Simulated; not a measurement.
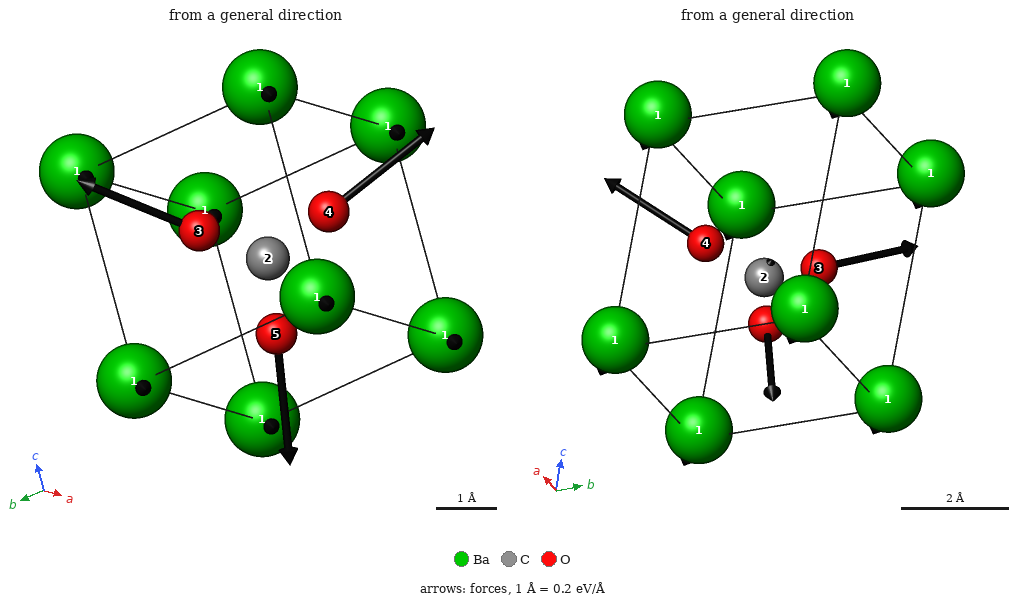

Spheres-only drawing of the structure, looking from two general directions. One simulation cell is framed, with atoms on its boundary repeated. The arrows are the computed forces on the atoms.

System: BaCO3. The calculation used DFT PBE, scalar-relativistic, plane waves, PAW, with wavefunction cutoff 420 eV, a 6×6×6 sampling of the Brillouin zone, Gaussian smearing of 0.05 eV, no spin polarisation.

Question: Are the atoms in equilibrium?

Answer: No. The atoms still feel forces of up to about 0.39 eV/Å, far above a usual threshold of 0.01 to 0.03 eV/Å.

Question: Which atom has the biggest force on it?

Answer: All O atoms, about 0.39 eV/Å.

It goes back to a structure listed in the Materials Project. Earlier steps of the study may have refined or changed the cell and positions. The program was used for an electronic-structure calculation on it.

Run time: the PBE single point behind this (5 atoms in its input) took 4.6 s on one thread (processor not recorded). The program was a development build.
